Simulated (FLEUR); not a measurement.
**Energy of SnAs along an even scaling of the cell**

System: SnAs (2 atoms in the cell).
Method: Kohn-Sham DFT of a periodic cell, SCAN, all-electron, no spin polarisation (FLEUR MaX-R8.1 (later development tree)).

The 5 runs differ only in the geometry, by an even scaling of the cell at fixed fractional positions. The structure derives from an entry of the Crystallography Open Database.

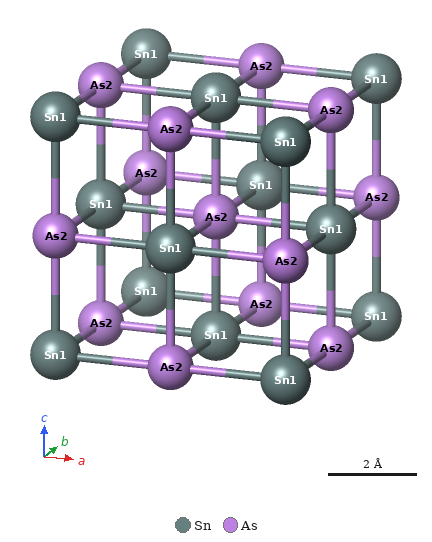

Figure 1. The structure of run 3 (ball-and-stick view of the cell 4 times as large as that of the calculation, set on its symmetry axes, seen slightly off an axis; atoms are numbered from 1 in the order of the input).

### Input of run 3
```
<?xml version="1.0" encoding="UTF-8" standalone="no"?>
<fleurInput fleurInputVersion="0.39">
   <comment>
      SnAs                                                                                                
   </comment>
   <calculationSetup>
      <cutoffs Kmax="4.19" Gmax="13.0" GmaxXC="13.0" numbands="0"/>
      <scfLoop itmax="60" minDistance="0.00001" maxIterBroyd="15" imix="Anderson" alpha="0.05" precondParam="0.0" spinf="2.0" sdNocoIR="T"/>
      <coreElectrons ctail="F" frcor="F" kcrel="0" coretail_lmax="0"/>
      <xcFunctional name="LibXC" relativisticCorrections="F">
         <LibXCName exchange="mgga_x_scan" correlation="mgga_c_scan"/>
         <AuxGGA exchange="117" correlation="130"/>
      </xcFunctional>
      <magnetism jspins="1"/>
      <soc l_soc="F" theta="0.0" phi="0.0" spav="F"/>
      <expertModes spex="0" secvar="F"/>
      <geometryOptimization l_f="F" forcealpha="1.0" forcemix="BFGS" epsdisp="0.00001" epsforce="0.00001"/>
      <ldaU l_linMix="F" mixParam="0.05" spinf="1.0"/>
   </calculationSetup>
   <cell>
      <bzIntegration valenceElectrons="43.0" mode="hist" fermiSmearingEnergy="0.00183747">
         <kPointListSelection listName="default-1"/>
         <!-- k-points included here -->
         <xi:include xmlns:xi="http://www.w3.org/2001/XInclude" href="kpts.xml"> </xi:include>
      </bzIntegration>
      <!-- symmetry operations included here -->
      <xi:include xmlns:xi="http://www.w3.org/2001/XInclude" href="sym.xml"> </xi:include>
      <bulkLattice scale="1.0000000000">
         <bravaisMatrix>
            <row-1>    0.0000000000000000     5.3677670569262999     5.3677670569262999</row-1>
            <row-2>    5.3677670569262999     0.0000000000000000     5.3677670569262999</row-2>
            <row-3>    5.3677670569262999     5.3677670569262999     0.0000000000000000</row-3>
         </bravaisMatrix>
      </bulkLattice>
   </cell>
   <atomSpecies>
      <species name="Tin (Sn)" element="Sn" atomicNumber="50">
         <mtSphere radius="2.48" gridPoints="847" logIncrement="0.015"/>
         <atomicCutoffs lmax="10" lnonsphr="8"/>
         <electronConfig flipSpins="F">
            <coreConfig>(1s1/2) (2s1/2) (2p1/2) (2p3/2) (3s1/2) (3p1/2) (3p3/2) (3d3/2) (3d5/2)</coreConfig>
            <valenceConfig>(4s1/2) (4p1/2) (4p3/2) (5s1/2) (4d3/2) (4d5/2) (5p1/2) (5p3/2)</valenceConfig>
            <stateOccupation state="(5p1/2)" spinUp="0.333333" spinDown="0.333333"/>
            <stateOccupation state="(5p3/2)" spinUp="0.666667" spinDown="0.666667"/>
         </electronConfig>
         <energyParameters s="5" p="5" d="4" f="4"/>
         <lo type="SCLO" l="0" n="4" eDeriv="0"/>
         <lo type="SCLO" l="1" n="4" eDeriv="0"/>
         <lo type="SCLO" l="1" n="4" eDeriv="1"/>
         <lo type="SCLO" l="2" n="4" eDeriv="2"/>
         <lo type="SCLO" l="3" n="4" eDeriv="2"/>
      </species>
      <species name="Arsenic (As)" element="As" atomicNumber="33">
         <mtSphere radius="2.34" gridPoints="797" logIncrement="0.016"/>
         <atomicCutoffs lmax="10" lnonsphr="8"/>
         <electronConfig flipSpins="F">
            <coreConfig>(1s1/2) (2s1/2) (2p1/2) (2p3/2) (3s1/2)</coreConfig>
            <valenceConfig>(3p1/2) (3p3/2) (4s1/2) (3d3/2) (3d5/2) (4p1/2) (4p3/2)</valenceConfig>
            <stateOccupation state="(4p1/2)" spinUp="0.500000" spinDown="0.500000"/>
            <stateOccupation state="(4p3/2)" spinUp="1.000000" spinDown="1.000000"/>
         </electronConfig>
         <energyParameters s="4" p="4" d="3" f="4"/>
         <lo type="SCLO" l="1" n="3" eDeriv="0"/>
         <lo type="SCLO" l="1" n="3" eDeriv="1"/>
         <lo type="HELO" l="2" n="4" eDeriv="0"/>
         <lo type="HELO" l="2" n="4" eDeriv="1"/>
         <lo type="SCLO" l="0" n="4" eDeriv="2"/>
         <lo type="SCLO" l="3" n="4" eDeriv="2"/>
      </species>
   </atomSpecies>
   <atomGroups>
      <atomGroup species="Tin (Sn)">
         <relPos label="                   1">.0000000000 .0000000000 .0000000000</relPos>
         <force calculate="T" relaxXYZ="TTT"/>
      </atomGroup>
      <atomGroup species="Arsenic (As)">
         <relPos label="                   2">1.000/2.000 1.000/2.000 1.000/2.000</relPos>
         <force calculate="T" relaxXYZ="TTT"/>
      </atomGroup>
   </atomGroups>
   <output dos="F" band="F" slice="F">
      <checks vchk="F" cdinf="F"/>
      <bandDOS minEnergy="-.5*Htr" maxEnergy="0.5*Htr" sigma="0.015" storeEVData="T"/>
      <vacuumDOS vacdos="F" integ="F" star="F" nstars="0" locx1="0.0" locy1="0.0" locx2="0.0" locy2="0.0" nstm="0" tworkf="0.0"/>
      <unfoldingBand unfoldBand="F" supercellX="1" supercellY="1" supercellZ="1"/>
      <plotting iplot="0" polar="F">
         <plot TwoD="T" vec1="  1.0  0.0  0.0" vec2="  0.0  1.0  0.0" vec3="  0.0  0.0  1.0" zero="  0.0  0.0  0.0" file="plot"/>
      </plotting>
      <chargeDensitySlicing numkpt="0" minEigenval="0.0" maxEigenval="0.0" nnne="0" pallst="F"/>
      <specialOutput eonly="F"/>
      <moessbauerParams electricFieldGradient="T" isomerShift="T" coreHyperfine="T" valenceHyperfine="T"/>
      <magneticCircularDichroism mcd="F" energyLo="-10.0" energyUp="0.0"/>
   </output>
  <!-- We include the file relax.xml here to enable relaxations (see documentation) -->
  <xi:include xmlns:xi="http://www.w3.org/2001/XInclude" href="relax.xml"> <xi:fallback/> </xi:include>
</fleurInput>
```

Command:
```bash
inpgen -f crystal.txt -profile fastHighL; fleur_MPI
```

Lattice vectors (Å) and fractional positions of run 3:
```
   0.000000    2.840500    2.840500
   2.840500    0.000000    2.840500
   2.840500    2.840500    0.000000
Sn  0.000000  0.000000  0.000000
As  0.500000  0.500000  0.500000
```

Run 2 has the same physical settings and fractional positions; its lattice vectors (Å) are:
```
   0.000000    2.802110    2.802110
   2.802110    0.000000    2.802110
   2.802110    2.802110    0.000000
```

### Results, with one run withheld

```csv
run,volume per atom (Å³),"free energy per atom, from the lowest run given (meV)"
1,21.543,53.03
2,22.002,?
3,22.918,6.99
4,23.835,0.00
5,24.294,2.31
```

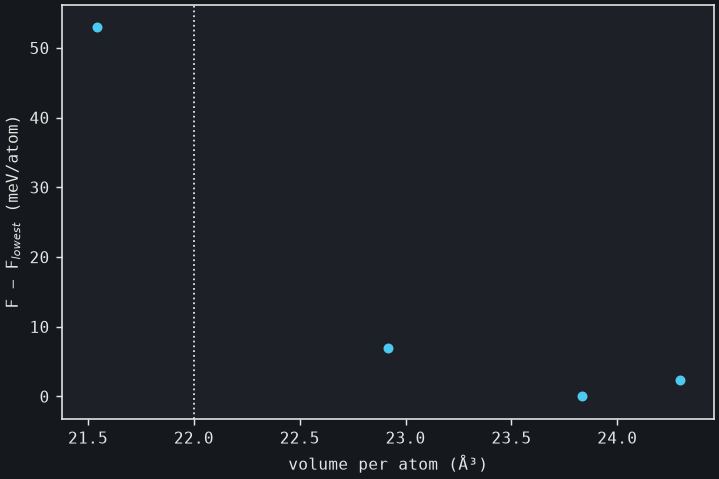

Figure 2. Free energy per atom of the runs given; the dotted line marks run 2.

Estimate the energy of run 2 from the others.

A quadratic polynomial in V^(−2/3) (the Birch–Murnaghan form), fitted to the 4 runs given, misses them by at most 0.01 meV per atom. With x = V^(−2/3) − 0.12326 Å⁻², it reads F = 4.1542 + 3638 x + 7.873e+05 x² (meV per atom). At run 2 it gives 32.28 meV per atom, and the run itself gives 32.21. The fit has its minimum at 23.774 Å³ per atom, where V d²F/dV² gives 69 GPa: the bulk modulus at this level, since symmetry fixes the shape and the positions.

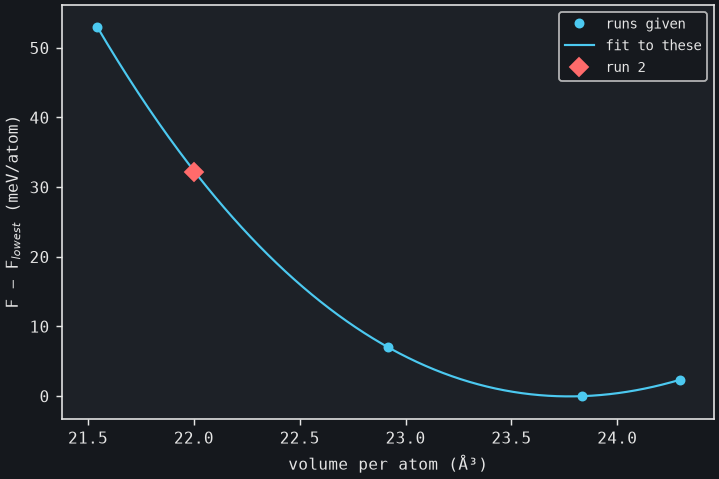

Figure 3. The fit and the withheld run.

### End of the output (run 2)
```
[...]
The functional 'Perdew, Burke & Ernzerhof' is a correlation functional, it belongs to the 'GGA' family and is defined in the reference(s):
[1] J. P. Perdew, K. Burke, and M. Ernzerhof.,  Phys. Rev. Lett. 77, 3865 (1996)
[2] J. P. Perdew, K. Burke, and M. Ernzerhof.,  Phys. Rev. Lett. 78, 1396 (1997)
 Using same functional for VXC and EXC

 Iteration:    17   Distance:       0.00006502 me/bohr^3
The functional 'Hammer, Hansen, and Norskov' is an exchange functional, it belongs to the 'GGA' family and is defined in the reference(s):
[1] B. Hammer, L. B. Hansen, and J. K. Nørskov.,  Phys. Rev. B 59, 7413 (1999)
The functional 'Perdew, Burke & Ernzerhof' is a correlation functional, it belongs to the 'GGA' family and is defined in the reference(s):
[1] J. P. Perdew, K. Burke, and M. Ernzerhof.,  Phys. Rev. Lett. 77, 3865 (1996)
[2] J. P. Perdew, K. Burke, and M. Ernzerhof.,  Phys. Rev. Lett. 78, 1396 (1997)
 Using same functional for VXC and EXC

 Iteration:    18   Distance:       0.00002804 me/bohr^3
The functional 'Hammer, Hansen, and Norskov' is an exchange functional, it belongs to the 'GGA' family and is defined in the reference(s):
[1] B. Hammer, L. B. Hansen, and J. K. Nørskov.,  Phys. Rev. B 59, 7413 (1999)
The functional 'Perdew, Burke & Ernzerhof' is a correlation functional, it belongs to the 'GGA' family and is defined in the reference(s):
[1] J. P. Perdew, K. Burke, and M. Ernzerhof.,  Phys. Rev. Lett. 77, 3865 (1996)
[2] J. P. Perdew, K. Burke, and M. Ernzerhof.,  Phys. Rev. Lett. 78, 1396 (1997)
 Using same functional for VXC and EXC

 Iteration:    19   Distance:       0.00001115 me/bohr^3
The functional 'Hammer, Hansen, and Norskov' is an exchange functional, it belongs to the 'GGA' family and is defined in the reference(s):
[1] B. Hammer, L. B. Hansen, and J. K. Nørskov.,  Phys. Rev. B 59, 7413 (1999)
The functional 'Perdew, Burke & Ernzerhof' is a correlation functional, it belongs to the 'GGA' family and is defined in the reference(s):
[1] J. P. Perdew, K. Burke, and M. Ernzerhof.,  Phys. Rev. Lett. 77, 3865 (1996)
[2] J. P. Perdew, K. Burke, and M. Ernzerhof.,  Phys. Rev. Lett. 78, 1396 (1997)
 Using same functional for VXC and EXC

 Iteration:    20   Distance:       0.00000259 me/bohr^3

 ********************************************************************
 Run finished successfully
 Stop message:
   all done
 ********************************************************************
```

Cost: 5 timed runs behind this (SCAN equation of state; inputs of 2 atoms) took 63 to 70 s of wall time each (median 65 s), on one thread of Arm Neoverse V1. The hosts were shared, so the times are rough.
